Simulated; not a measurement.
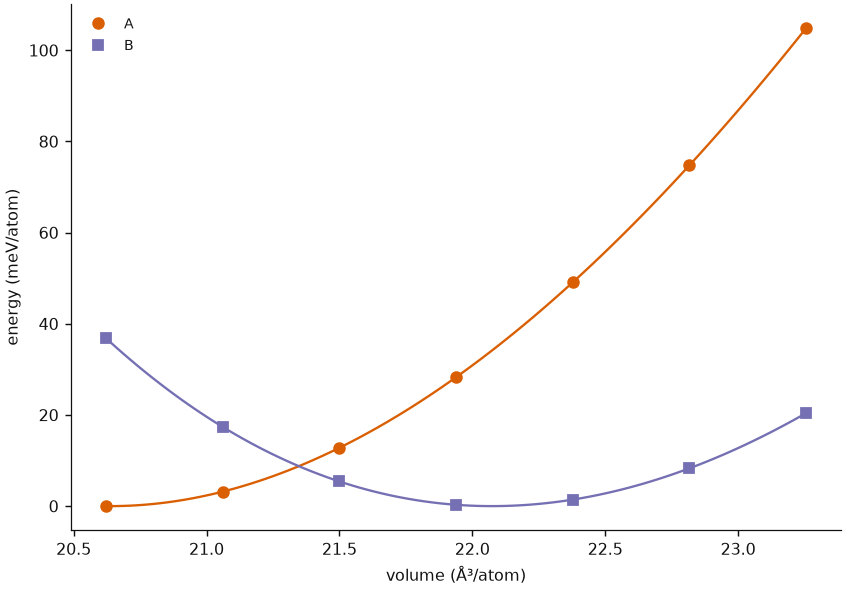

The figure compares two calculations of the energy against volume, each curve from its own zero. The first is for Hf, space group P6/mmm (No. 191).

The cell holds 3 atoms.

Computed with an electronic-structure code: plane-wave DFT, no spin polarisation; energies at scaled volumes of the given cell, shape and fractions fixed, counted from the fit's minimum, third-order Birch-Murnaghan fit. Level: LDA.

- k mesh: 6×6×9
- occupations: Fermi–Dirac
- smearing width: 0.05 eV
- potentials: built-in PAW
- wave cutoff: 420 eV
- density cutoff: 1680 eV

In the second, the level changes from LDA to r2SCAN. The second calculation uses wave cutoff 500.0 eV.

Which of A and B is the second calculation, and what did the change do?

Answer. B. The equilibrium volume rises from 20.64 to 22.07 Å³/atom (+6.9 %) and the bulk modulus falls from 121 to 112 GPa (−7.4 %).

For LDA, limits of the calculation: the fit and the printed pressures may not fully agree, or the minimum may lie near the end of the range; the atomic fractions, and in a volume scan the shape, are frozen while scaling, which makes layered, chain and framework solids too stiff.

For r2SCAN, limits of the calculation: the atomic fractions, and in a volume scan the shape, are frozen while scaling, which makes layered, chain and framework solids too stiff.

V0 and the bulk modulus come from third-order Birch–Murnaghan fits.

Wall times with 3 atoms in the input: LDA single point (7 runs), 2.8 to 4 s each; r2SCAN single point (7 runs), 6 to 11 s each; LDA equation of state, 23 s; r2SCAN equation of state, 57 s. They ran on 2 threads of Arm Neoverse V2. Each time covers all that its run computed. The hosts were shared, and the program was a development build.
